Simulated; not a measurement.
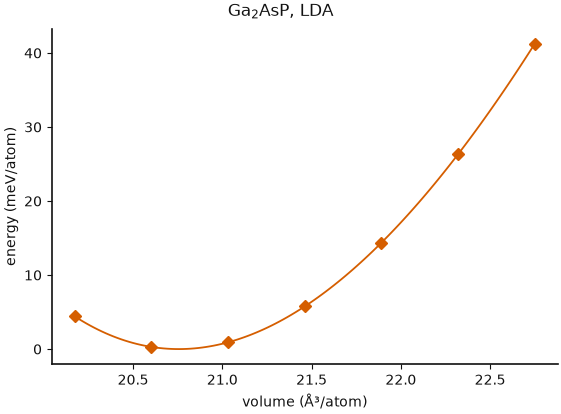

The figure shows the energy against volume for Ga₂AsP, space group R3m (No. 160).

Starting cell:
```
As Ga P
1.0
     1.96511    1.13456    6.41726
    -1.96511    1.13456    6.41726
     0.00000   -2.26911    6.41726
As Ga P
1 2 1
Direct
  0.87507 0.87507 0.87507
  0.49751 0.49751 0.49751
  0.00244 0.00244 0.00244
  0.37498 0.37498 0.37498
```

Computed with an electronic-structure code: plane-wave DFT, no spin polarisation; energies at scaled volumes of the given cell, shape and fractions fixed, counted from the fit's minimum, third-order Birch-Murnaghan fit. Level: LDA.

- k mesh: 8×8×8
- occupations: Fermi–Dirac
- smearing width: 0.05 eV
- potentials: built-in PAW
- wave cutoff: 420 eV
- density cutoff: 1680 eV

From this curve and the settings, what does the calculation give for the pressure at the same points?

The pressure falls from 2.49 GPa at volume 20.17 Å³/atom to −6.07 GPa at 22.75 Å³/atom, and changes sign near 20.76 Å³/atom.

```csv
volume (Å³/atom),pressure (GPa)
20.17,2.49
20.60,0.62
21.03,-1.05
21.46,-2.53
21.89,-3.86
22.32,-5.03
22.75,-6.07
```

Caveats: the atomic fractions, and in a volume scan the shape, are frozen while scaling, which makes layered, chain and framework solids too stiff.

Run time: a run of the LDA equation of state behind this (4 atoms in its input) took 66 s (wall time) on one thread of Intel Xeon at 2.3 GHz. The host was shared, and the program was a development build.
